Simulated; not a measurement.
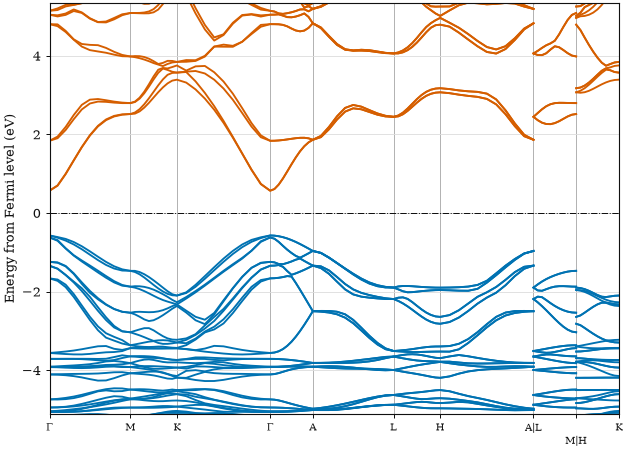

Band structure. Energies are counted from the Fermi level.

Which of these calculations gave it?
A. LuHg, space group Pm-3m (No. 221), 2 atoms in the cell, CsCl type; PBEsol+SOC
B. Co, space group P6_3/mmc, 2 atoms in the cell, hcp type; LDA
C. AgI, space group P6_3mc, 4 atoms in the cell, AgI type; PBE+SOC

C. The material is gapped. The gap along this path is 1.14 eV and direct: both edges lie at Γ. The top valence band spans 1.6 eV and the lowest conduction band 2.8 eV. The direct gaps are 4.97 eV at H, 3.99 eV at M and 5.49 eV at K. A hexagonal (primitive) lattice: the path Γ–M–K–Γ–A–L–H–A|L–M|H–K runs through the special points of its Brillouin zone.

DFT PBE, spin-orbit coupling, plane waves, PAW, 6×6×4 k mesh, Gaussian smearing of 0.05 eV.

Run times: 3 timed runs behind this (inputs of 2 to 4 atoms) took 39 s to 3 min of wall time each, on 4 to 8 threads of Arm Neoverse V1 or Arm Neoverse V2. The hosts were shared with other jobs. The program was a development build.
